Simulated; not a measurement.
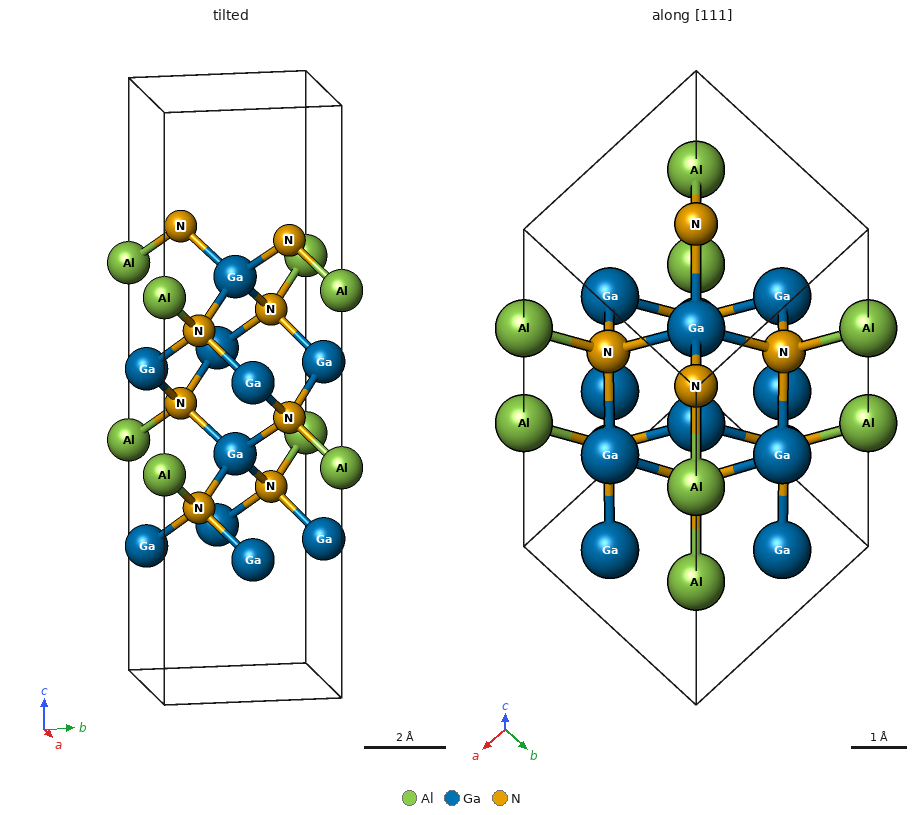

Shown here is a ball-and-stick view of the crystal, taken slightly off an axis and along [111]. The outline marks the simulation cell. Cell: a = 4.468 Å, b = 4.468 Å, c = 14.935 Å, α = 90.00°, β = 90.00°, γ = 90.00°.

- Composition: AlGa3N4.
- The cell has 16 atoms, namely 2 Al, 6 Ga, 8 N.
- About every Al there are four N in a tetrahedral arrangement at about 1.9 Å.
- With all contacts inside bonding distance counted, the coordination numbers are Ga 2 to 4 (mean 3.3) and N 2 to 4 (mean 3.5).
- The contacts within bonding distance build AlGa3N4 layers parallel to (001).

Source of the structure: a structure listed in the Materials Project. The crystal was then opened or pressed together across a cut. It went into a calculation with the program.

At this level of theory the run's own cell isn't at rest (forces up to 2.2 eV/Å), so its distances can differ from those at equilibrium, the more so the softer the solid.

The PBEsol single point behind this (16 atoms in its input) took 48 s of wall time on 2 threads of Arm Neoverse V1, with a peak memory of 0.79 GiB. The host was shared, so the time is rough. The program was a development build.
